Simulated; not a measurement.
Take the following structure.

```yaml
crystal:
  lattice:
    - [4.20798, 0.00000, 0.00000]
    - [-2.10399, 3.64422, 0.00000]
    - [0.00000, 0.00000, 6.90690]
  atoms:
    - { symbol: In, position: [0.66667, 0.33333, 0.50015] }
    - { symbol: In, position: [0.33333, 0.66667, 0.00015] }
    - { symbol: P, position: [0.66667, 0.33333, 0.87485] }
    - { symbol: P, position: [0.33333, 0.66667, 0.37485] }
```

What would you see if this were drawn?

Answer. Its composition is InP. The lattice is primitive hexagonal and the space group P6_3mc (No. 186). Structure type: wurtzite. In the cell are 2 In, 2 P, which makes 2 formula units. Each In atom has four P in a tetrahedral arrangement at 2.58 to 2.59 Å around it. P bonds to four In in a tetrahedral arrangement at 2.58 to 2.59 Å. The bonds build a three-dimensional framework.

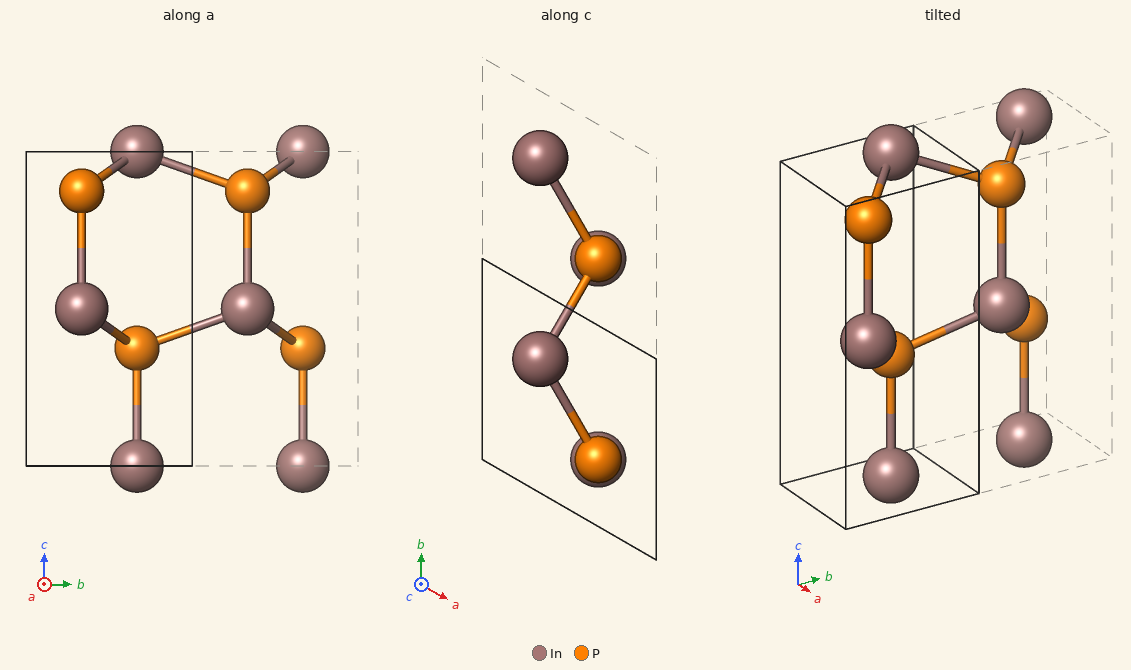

A ball-and-stick rendering, viewed along the a axis, along the c axis and slightly off an axis. The structure is repeated 1×2×1 times; solid lines mark one conventional unit cell. Colours: indium brown, phosphorus orange.

It derives from a structure listed in the Materials Project, with elements exchanged, so it need not be a known form of the compound. Earlier steps of the study may have refined or changed the cell and positions. A calculation with the program used it as input.

Run time: the run behind this (4 atoms in its input, 3 SCF iterations) took 27 s (wall time) on one thread of Arm Neoverse V1, with a peak memory of 0.41 GiB. The command was `dft run input.yaml --threads 1 --pin off --max-ram 2560MiB --backend cpu --events-out ev --progress --plain --runs-dir out`. The host was shared, and the program was a development build.
